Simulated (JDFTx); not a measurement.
# WC: band-structure run

- system: WC (Fm-3m, 2 atoms in the cell)
- method: Kohn-Sham DFT of a periodic cell, r2SCAN, SG15-PBE-1.2, no spin polarisation (JDFTx 1.7.0 (patched build))

The structure derives from a Materials Project entry.

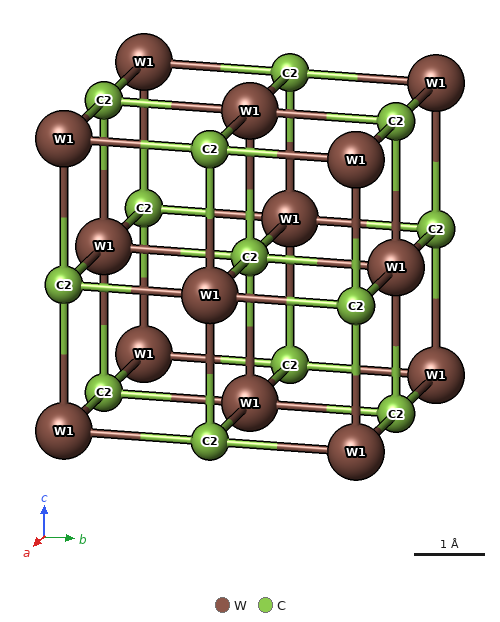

Fig. 1: The structure as given in the input (ball-and-stick view of the cell 4 times as large as that of the calculation, set on its symmetry axes, seen slightly off an axis; atoms are numbered from 1 in the order of the input). An atom can appear more than once, as a periodic image. Near neighbours in the periodic cell (some may lie outside the picture): W has 6 C at 2.19 Å; C has 6 W at 2.19 Å.

Input file
```
lattice \
    0.0000000000     4.1435722378     4.1435722378 \
    4.1435722378     0.0000000000     4.1435722378 \
    4.1435722378     4.1435722378     0.0000000000
coords-type Cartesian
ion W      0.0000000000     0.0000000000     0.0000000000 1
ion C      4.1435722378     4.1435722378     4.1435722378 1

ion-species pseudo/W.upf
ion-species pseudo/C.upf
elec-cutoff 50 400
elec-ex-corr mgga-x-r2scan mgga-c-r2scan
elec-smearing Fermi 0.0018374661
elec-n-bands 23
electronic-minimize nIterations 30 energyDiffThreshold 1e-06
davidson-band-ratio 1.3
forces-output-coords Cartesian
include path.kpoints
symmetries none
fix-electron-density run.$VAR

dump-name bands.$VAR
dump End Ecomponents EigStats BandEigs Kpoints Forces
```

File path.kpoints
```
kpoint +0.0000000000 +0.0000000000 +0.0000000000 0.020000000000
kpoint +0.0714285714 +0.0000000000 +0.0714285714 0.020000000000
kpoint +0.1428571429 +0.0000000000 +0.1428571429 0.020000000000
kpoint +0.2142857143 +0.0000000000 +0.2142857143 0.020000000000
kpoint +0.2857142857 +0.0000000000 +0.2857142857 0.020000000000
kpoint +0.3571428571 +0.0000000000 +0.3571428571 0.020000000000
kpoint +0.4285714286 +0.0000000000 +0.4285714286 0.020000000000
kpoint +0.5000000000 +0.0000000000 +0.5000000000 0.020000000000
kpoint +0.5000000000 +0.0833333333 +0.5833333333 0.020000000000
kpoint +0.5000000000 +0.1666666667 +0.6666666667 0.020000000000
kpoint +0.5000000000 +0.2500000000 +0.7500000000 0.020000000000
kpoint +0.4375000000 +0.3125000000 +0.7500000000 0.020000000000
kpoint +0.3750000000 +0.3750000000 +0.7500000000 0.020000000000
kpoint +0.3281250000 +0.3281250000 +0.6562500000 0.020000000000
kpoint +0.2812500000 +0.2812500000 +0.5625000000 0.020000000000
kpoint +0.2343750000 +0.2343750000 +0.4687500000 0.020000000000
kpoint +0.1875000000 +0.1875000000 +0.3750000000 0.020000000000
kpoint +0.1406250000 +0.1406250000 +0.2812500000 0.020000000000
kpoint +0.0937500000 +0.0937500000 +0.1875000000 0.020000000000
kpoint +0.0468750000 +0.0468750000 +0.0937500000 0.020000000000
kpoint +0.0000000000 +0.0000000000 +0.0000000000 0.020000000000
kpoint +0.0833333333 +0.0833333333 +0.0833333333 0.020000000000
kpoint +0.1666666667 +0.1666666667 +0.1666666667 0.020000000000
kpoint +0.2500000000 +0.2500000000 +0.2500000000 0.020000000000
kpoint +0.3333333333 +0.3333333333 +0.3333333333 0.020000000000
kpoint +0.4166666667 +0.4166666667 +0.4166666667 0.020000000000
kpoint +0.5000000000 +0.5000000000 +0.5000000000 0.020000000000
kpoint +0.5250000000 +0.4500000000 +0.5250000000 0.020000000000
kpoint +0.5500000000 +0.4000000000 +0.5500000000 0.020000000000
kpoint +0.5750000000 +0.3500000000 +0.5750000000 0.020000000000
kpoint +0.6000000000 +0.3000000000 +0.6000000000 0.020000000000
kpoint +0.6250000000 +0.2500000000 +0.6250000000 0.020000000000
kpoint +0.5625000000 +0.2500000000 +0.6875000000 0.020000000000
kpoint +0.5000000000 +0.2500000000 +0.7500000000 0.020000000000
kpoint +0.5000000000 +0.2916666667 +0.7083333333 0.020000000000
kpoint +0.5000000000 +0.3333333333 +0.6666666667 0.020000000000
kpoint +0.5000000000 +0.3750000000 +0.6250000000 0.020000000000
kpoint +0.5000000000 +0.4166666667 +0.5833333333 0.020000000000
kpoint +0.5000000000 +0.4583333333 +0.5416666667 0.020000000000
kpoint +0.5000000000 +0.5000000000 +0.5000000000 0.020000000000
kpoint +0.4791666667 +0.4791666667 +0.5416666667 0.020000000000
kpoint +0.4583333333 +0.4583333333 +0.5833333333 0.020000000000
kpoint +0.4375000000 +0.4375000000 +0.6250000000 0.020000000000
kpoint +0.4166666667 +0.4166666667 +0.6666666667 0.020000000000
kpoint +0.3958333333 +0.3958333333 +0.7083333333 0.020000000000
kpoint +0.3750000000 +0.3750000000 +0.7500000000 0.020000000000
kpoint +0.6250000000 +0.2500000000 +0.6250000000 0.020000000000
kpoint +0.5833333333 +0.1666666667 +0.5833333333 0.020000000000
kpoint +0.5416666667 +0.0833333333 +0.5416666667 0.020000000000
kpoint +0.5000000000 +0.0000000000 +0.5000000000 0.020000000000
```

Run as:
```bash
jdftx -c 1 -i bands.in -o bands.out
```

Output
```
*************** JDFTx 1.7.0 (patched build) ***************

Input parsed successfully to the following command list (including defaults):
[... the input with its defaults ...]

---------- Initializing the Grid ----------
R =
[            0      4.14357      4.14357  ]
[      4.14357            0      4.14357  ]
[      4.14357      4.14357            0  ]
unit cell volume = 142.284
G =
[  -0.758185   0.758185   0.758185  ]
[   0.758185  -0.758185   0.758185  ]
[   0.758185   0.758185  -0.758185  ]
Minimum fftbox size, Smin = [  56  56  56  ]
Chosen fftbox size, S = [  56  56  56  ]

---------- Initializing tighter grid for wavefunction operations ----------
R =
[            0      4.14357      4.14357  ]
[      4.14357            0      4.14357  ]
[      4.14357      4.14357            0  ]
unit cell volume = 142.284
G =
[  -0.758185   0.758185   0.758185  ]
[   0.758185  -0.758185   0.758185  ]
[   0.758185   0.758185  -0.758185  ]
Minimum fftbox size, Smin = [  40  40  40  ]
Chosen fftbox size, S = [  40  40  40  ]

---------- Exchange Correlation functional ----------
Initialized LibXC exchange functional 'Re-regularized SCAN exchange by Furness et al'
Initialized LibXC correlation functional 'Re-regularized SCAN correlation by Furness et al'

---------- Setting up pseudopotentials ----------
Width of ionic core gaussian charges (only for fluid interactions / plotting) set to 0

Reading pseudopotential file 'pseudo/W.upf':
  'W' pseudopotential, 'PBE' functional
  Generated using ONCVPSP code by D. R. Hamann
  28 valence electrons, 0 orbitals, 8 projectors, 602 radial grid points, with lMax = 3
  Core radius for overlap checks: 2.72 bohrs.

Reading pseudopotential file 'pseudo/C.upf':
  'C' pseudopotential, 'PBE' functional
  Generated using ONCVPSP code by D. R. Hamann
  4 valence electrons, 0 orbitals, 4 projectors, 602 radial grid points, with lMax = 1
  Core radius for overlap checks: 1.23 bohrs.

Initialized 2 species with 2 total atoms.

Folded 50 k-points by 1x1x1 to 50 k-points.

---------- Setting up k-points, bands, fillings ----------
No reducable k-points.
Computing the number of bands and number of electrons
Calculating initial fillings.
nElectrons:  32.000000   nBands: 23   nStates: 50

----- Setting up reduced wavefunction bases (one per k-point) -----
average nbasis = 2402.720 , ideal nbasis = 2402.723

---------- Setting up ewald sum ----------
Optimum gaussian width for ewald sums = 1.881939 bohr.
Real space sum over 1331 unit cells with max indices [  5  5  5  ]
Reciprocal space sum over 2197 terms with max indices [  6  6  6  ]

---------- Allocating electronic variables ----------
Reading n from file 'run.n' ... done
Reading tau from file 'run.tau' ... done
Initializing wave functions:  (No orbitals for LCAO)  bandwidth-limited random numbers

----------- Band structure minimization -------------
Minimization will be done independently for each quantum number.

---- Minimization of quantum number:     0  [ +0.0000000 +0.0000000 +0.0000000 ]  0.040000000 ----
BandDavidson: Iter:   0  Eband: +1.419554651997346
BandDavidson: Iter:   1  Eband: +0.918958536514550  dEband: -5.005961e-01
BandDavidson: Iter:   2  Eband: +0.633219645103891  dEband: -2.857389e-01
BandDavidson: Iter:   3  Eband: +0.511426211905126  dEband: -1.217934e-01
[... 741 lines of inner loops ...]
BandDavidson: Iter:  10  Eband: +0.484768974200172  dEband: -1.960442e-06
BandDavidson: Iter:  11  Eband: +0.484768571490826  dEband: -4.027093e-07
BandDavidson: Converged (dEband<1.000000e-06)
	FillingsUpdate:  mu: +1.124026518  nElectrons: 32.000000
WARNING: these k-points are no uniform mesh, so that mu and the fillings of partly filled bands are only those of these points: take mu from the calculation that made the density or potential.

Dumping 'bands.eigStats' ...
	eMin: -1.704376 at state 0 ( [ +0.000000 +0.000000 +0.000000 ] spin 0 )
	HOMO: +1.122634 at state 3 ( [ +0.214286 +0.000000 +0.214286 ] spin 0 )
	mu  : +1.124027
	LUMO: +1.125398 at state 13 ( [ +0.328125 +0.328125 -0.343750 ] spin 0 )
	eMax: +2.000989 at state 0 ( [ +0.000000 +0.000000 +0.000000 ] spin 0 )
	HOMO-LUMO gap: +0.002765
	Optical gap  : +0.022168 at state 19 ( [ +0.046875 +0.046875 +0.093750 ] spin 0 )
Done!
```

Summary

```json
{"quantity": "outcome", "value": "converged"}
{"quantity": "space group (tolerance 0.01 Å)", "value": "Fm-3m (225)"}
{"quantity": "electrons treated", "value": "32"}
{"quantity": "gap on the band path", "value": "0.00 eV"}
{"quantity": "hardware", "value": "1 thread of Intel Xeon @ 2.50GHz (Skylake/Cascade Lake), 32 GiB of memory available, shared host"}
{"quantity": "wall time", "value": "1.8 min"}
{"quantity": "peak memory", "value": "0.1 GiB"}
```

Notes

Points of doubt noted for this run: coarse mesh; metagga forces on grid. Spin–orbit coupling is left out, which matters for W. The k-point mesh may be coarse for a cell of this size, so the results may not be converged.
